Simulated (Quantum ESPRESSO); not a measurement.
## A series of single points on CuO

System: CuO (Cc, 4 atoms in the cell).
Method: Kohn-Sham DFT of a periodic cell, r2SCAN, SG15 PBE 1.2, no spin polarisation (Quantum ESPRESSO 7.5).

The 7 runs differ only in the geometry, by an even scaling of the cell at fixed fractional positions. The structure derives from an entry of the Crystallography Open Database.

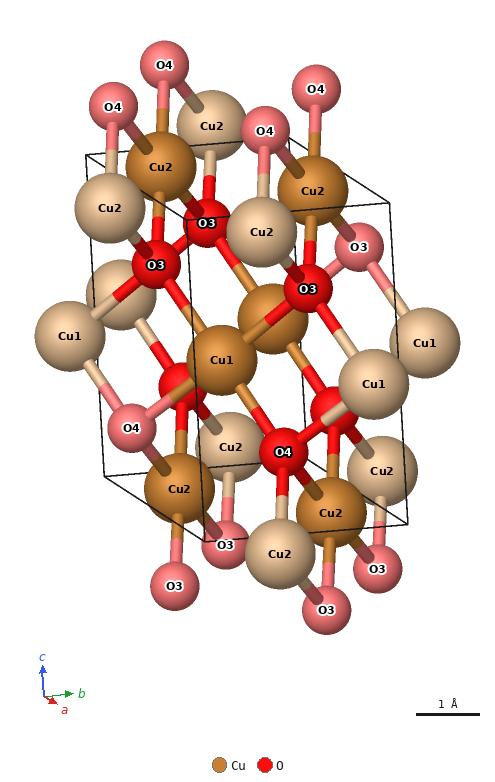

Figure 1. The structure of run 4 (ball-and-stick view of the cell 2 times as large as that of the calculation, set on its symmetry axes, seen slightly off an axis; neighbours outside the cell are drawn fainter; atoms are numbered from 1 in the order of the input). An atom can appear more than once, as a periodic image.

### Input of run 4
```
&CONTROL
  calculation = 'scf'
  prefix = 'pwscf'
  outdir = './tmp'
  pseudo_dir = './pseudo'
  tstress = .true.
  disk_io = 'nowf'
/
&SYSTEM
  ibrav = 0
  nat = 4
  ntyp = 2
  ecutwfc = 88
  nbnd = 34
  input_dft = 'r2scan'
  occupations = 'smearing'
  smearing = 'fd'
  degauss = 0.00367493
  nosym = .true.
  nr1 = 36
  nr2 = 36
  nr3 = 60
/
&ELECTRONS
  conv_thr = 1d-08
  electron_maxstep = 120
  mixing_beta = 0.5
/
ATOMIC_SPECIES
Cu    63.5460 Cu_ONCV_PBE-1.2.upf
O     15.9990 O_ONCV_PBE-1.2.upf
CELL_PARAMETERS angstrom
   2.3446500000   -1.7134000000    0.0000000000
   2.3446500000    1.7134000000    0.0000000000
  -0.8605543552    0.0000000000    5.0594363927
ATOMIC_POSITIONS crystal
Cu     0.4968000000    0.0032000000    0.5000000000
Cu     0.0032000000    0.4968000000    0.0000000000
O      0.4056000000    0.5714000000    0.7537000000
O      0.5714000000    0.4056000000    0.2537000000
K_POINTS automatic
4 4 2 0 0 0
```

Command:
```bash
OMP_NUM_THREADS=1 mpirun -n 2 pw.x -nk 2 -in pw.in > pw.out
```

Run 2 differs from it as follows:
```diff
-   2.3446500000   -1.7134000000    0.0000000000
-   2.3446500000    1.7134000000    0.0000000000
-  -0.8605543552    0.0000000000    5.0594363927
+   2.3129616560   -1.6902431073    0.0000000000
+   2.3129616560    1.6902431073    0.0000000000
+  -0.8489238166    0.0000000000    4.9910572484
```

### Results, with one run withheld

```csv
run,volume per atom (Å³),"free energy per atom, from the lowest run given (meV)",pressure (GPa)
1,9.553,19.48,11.78
2,9.756,?,?
3,9.959,1.18,2.76
4,10.163,0.00,−1.03
5,10.366,3.38,−4.42
6,10.569,10.82,−7.45
7,10.772,21.89,−10.14
```

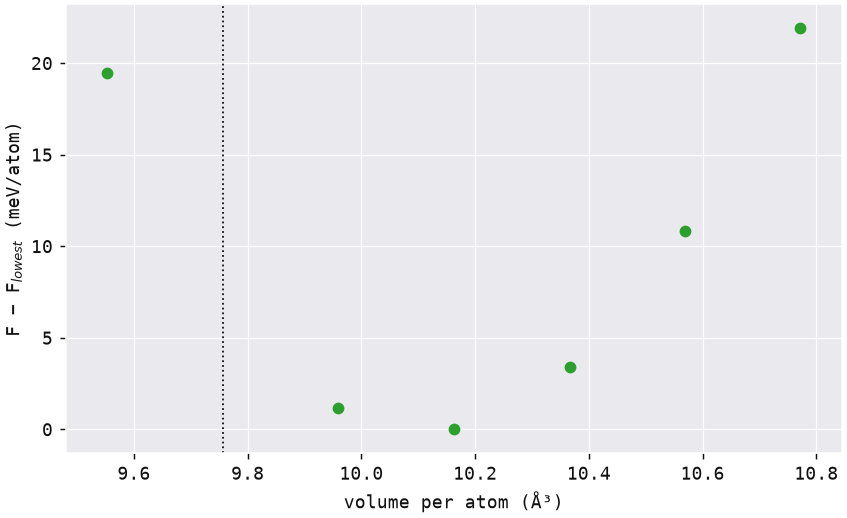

Figure 2. Free energy per atom of the runs given; the dotted line marks run 2.

What should run 2 give?

A cubic polynomial in V^(−2/3) (the Birch–Murnaghan form), fitted to the 6 runs given, misses them by under 0.01 meV per atom. With x = V^(−2/3) − 0.21238 Å⁻², it reads F = 0.47591 − 848.77 x + 2.8351e+05 x² + 4.4356e+05 x³ (meV per atom). At run 2 it gives 7.47 meV per atom, and the run itself gives 7.47. The slope of the fit gives a pressure −dF/dV of 7.13 GPa there, and the run prints 7.02 GPa. The two needn't agree exactly: the fit is approximate, and the printed stress is taken on a finite basis. The fit has its minimum at 10.110 Å³ per atom, where V d²F/dV² gives 184 GPa. Cell shape and fractional positions are held, so this is the stiffness under even scaling; the relaxed bulk modulus wasn't computed.

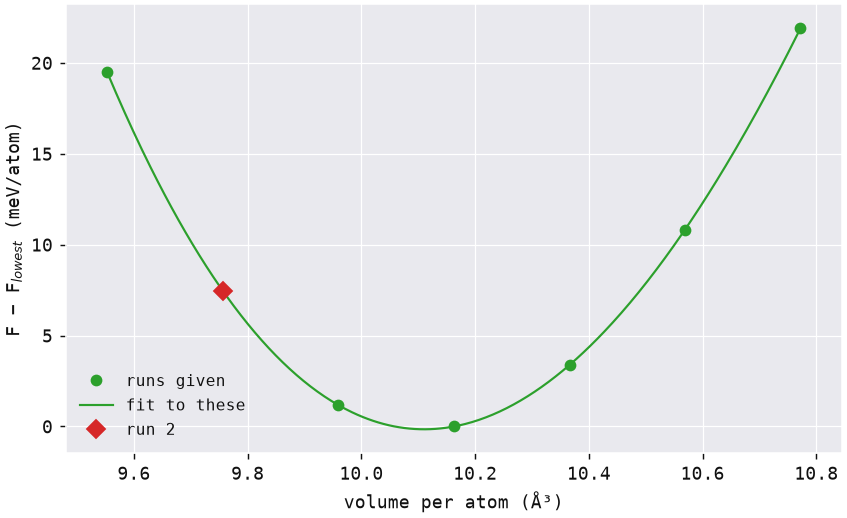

Figure 3. The fit and the withheld run.

### Some lines of the output (run 2)
```
[...]
     total energy              =    -794.26894400 Ry
     total energy              =    -794.28545210 Ry
     total energy              =    -794.28736693 Ry
     total energy              =    -794.28736447 Ry
     total energy              =    -794.28734870 Ry
     total energy              =    -794.28736308 Ry
     total energy              =    -794.28736881 Ry
     total energy              =    -794.28736938 Ry
     total energy              =    -794.28736942 Ry
     the Fermi energy is    13.1344 ev
!    total energy              =    -794.28736942 Ry
     The total energy is F=E-TS. E is the sum of the following terms:
     Computing stress (Cartesian axis) and pressure
          total   stress  (Ry/bohr**3)                   (kbar)     P=       70.18
```

Notes: Further notes kept with the run: potentials made for another functional. Points of doubt noted for this run: coarse mesh; potentials made for another functional. The run has no spin polarisation, so a magnetic state may lie lower. The k-point mesh is coarse for a cell of this size, so the results may not be converged.

Cost: 7 timed runs behind this (r2SCAN single point; inputs of 4 atoms) took 41 to 51 s of wall time each (median 44 s), on 2 MPI ranks of Intel Xeon 6975P-C (Granite Rapids). The hosts were shared with other jobs, which can slow a run.
